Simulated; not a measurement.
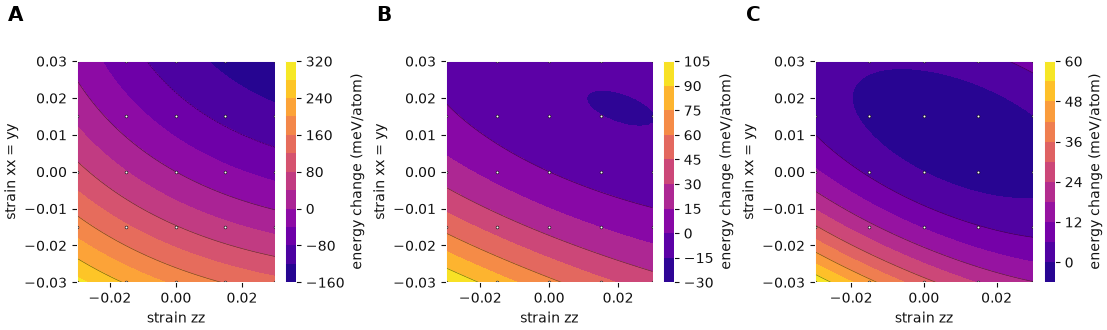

Each panel shows the map of the energy change over strain zz and strain xx = yy for one of these solids: PbF₂, Fm-3m (No. 225), 17.5 Å³/atom; Sb, R-3m (No. 166), 30.0 Å³/atom; TaF₃, Pm-3m (No. 221), 14.8 Å³/atom.

Method: biaxial strain in the xy plane and strain along z of a crystal, fractional coordinates fixed, by plane-wave density functional theory with PAW datasets, free energies less that of the undisturbed cell, pressure positive in compression. Level: PBE, no spin polarisation.

Which panel belongs to which solid?

A is TaF₃ (energy change from −147 meV/atom to 293 meV/atom); B is Sb (energy change from −15 meV/atom to 104 meV/atom); C is PbF₂ (energy change from −3.14 meV/atom to 58.82 meV/atom).

For PbF₂, limits of the calculation: reference crystal is not relaxed.

For Sb, limits of the calculation: reference crystal is not relaxed.

For TaF₃, limits of the calculation: reference crystal is not relaxed.

Cost: 75 of the runs behind this (PBE single point; inputs of 2 to 4 atoms) needed 1.3 to 20 s of wall time each (median 9.6 s), on one thread of Arm Neoverse V1 or Arm Neoverse V2. The hosts were shared, and the program was a development build.
